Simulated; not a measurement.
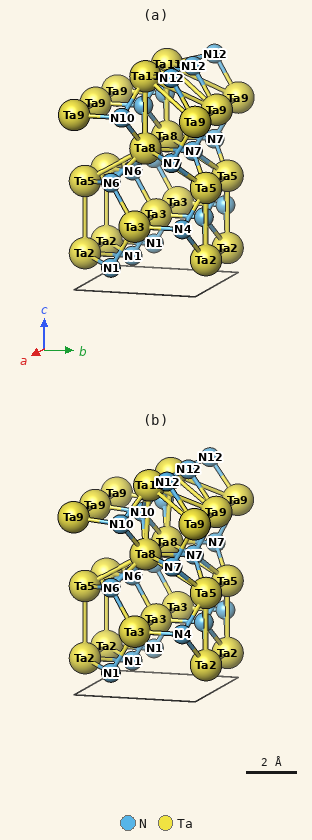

The structure of a slab of composition TaN (cut from the P-62m phase) before (top) and after (bottom) a constrained relaxation, at one scale.

A ball-and-stick model of the 2 × 1 repeat of the cell, outlined in the plane, without the vacuum, seen slightly off an axis.

Case: clean slab, lower half held. The slab is the (1 0 0) face of TaN. 6 atoms are held fixed.

These are results of DFT PBEsol, scalar-relativistic, plane waves, PAW, not measurements.

Input
```yaml
crystal:
  lattice:
    - [2.8959972773, 0.0, 0.0]
    - [0.0, 5.1789208711, 0.0]
    - [0.0, 0.0, 25.0136749793]
  atoms:
    - { symbol: "N", position: [0.0, 0.30331453, 0.339814122] }
    - { symbol: Ta, position: [0.5, 0.0, 0.3505791651] }
    - { symbol: Ta, position: [0.0, 0.5, 0.4103474991] }
    - { symbol: "N", position: [0.0, 0.89337094, 0.4103474991] }
    - { symbol: Ta, position: [0.5, 0.0, 0.470115833] }
    - { symbol: "N", position: [0.0, 0.30331453, 0.4808808762] }
    - { symbol: "N", position: [0.0, 0.80331453, 0.5191191238] }
    - { symbol: Ta, position: [0.5, 0.5, 0.529884167] }
    - { symbol: Ta, position: [0.0, 0.0, 0.5896525009] }
    - { symbol: "N", position: [0.0, 0.39337094, 0.5896525009] }
    - { symbol: Ta, position: [0.5, 0.5, 0.6494208349] }
    - { symbol: "N", position: [0.0, 0.80331453, 0.660185878] }
basis:
  ecutwfc: 420
kpoints:
  mp_grid: { grid: [10, 6, 1] }
hamiltonian:
  xc: pbesol
scf:
  occupations: { method: gaussian, width: 0.1 }
output:
  forces: true
  eigenvalues: true
relax:
  adjacent_minimum: "off"
  f_tol: 0.03
  max_steps: 70
  constraints: [{ sites: [0, 1, 2, 3, 4, 5] }]
efield:
  axis: 3
  dipole_correction: true
  ramp_width: 0.04
```

Launched with:
```bash
dft run input.yaml --threads 2 --pin off --max-ram 5120MiB --backend cpu --events-out ev --progress --plain --runs-dir out
```

Describe what moved and what it gained.

Answer. The largest move is that of Ta11, 0.23 Å at 46° to the normal (−c side). Largest moves by element: Ta 0.23 Å, N 0.20 Å. The cell stays as it was. Among the contacts that change: Ta9–Ta11 3.322 → 3.061 Å, Ta11–N12 2.153 → 1.949 Å, Ta8–Ta11 2.990 → 2.864 Å, Ta5–Ta9 3.322 → 3.425 Å. Among the angles between lasting bonds that change: Ta11–N12–Ta11 84.5° → 96.0°, Ta8–N10–Ta11 150.3° → 143.1°, Ta9–N12–Ta11 104.9° → 99.0°. Over 6 geometry steps the energy falls by 0.704 eV per cell of the calculation. The largest force component left free by the constraints goes from 3.7 to 0.0084 eV/Å. The run took 3.9 min on 2 threads of Arm Neoverse V2, on a shared host, peak memory 0.83 GiB.
